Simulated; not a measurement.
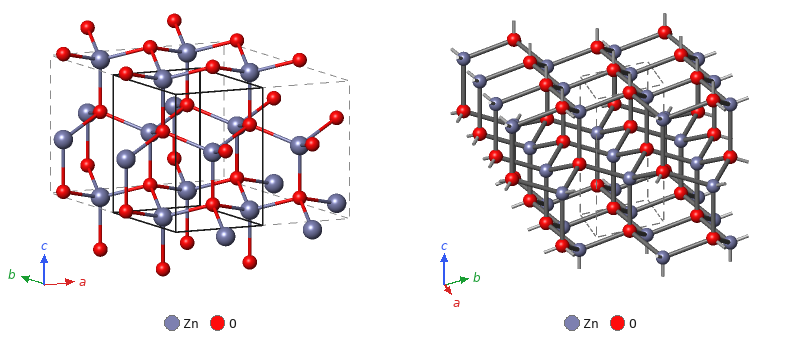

Left: the structure. Right: its underlying net. Nodes are coloured by element. Short stubs are edges that leave the cut-out.

ZnO (space group P6_3mc, No. 186): the input geometry of an electronic-structure calculation (not necessarily at equilibrium).

Bonds are taken as O–Zn below 2.3 Å. Simplification: prune 0- and 1-connected atoms, fold 2-connected ones into links.

The result is a uninodal 4-connected, three-periodic net: Zn and O are 4-connected nodes. It is the lon net, known from lonsdaleite, wurtzite and tridymite. It is a single net, without interpenetration.

| node | links | point symbol | coordination sequence |
| --- | --- | --- | --- |
| Zn and O | 4 | 6⁶ | 4 12 25 44 |

Cost: a run of the PBE single point behind this (16 atoms in its input) took 2.2 s of wall time on 4 threads of Intel Xeon 6975P-C (Granite Rapids), with a peak memory of 0.73 GiB. The host was shared, and the program was a development build.
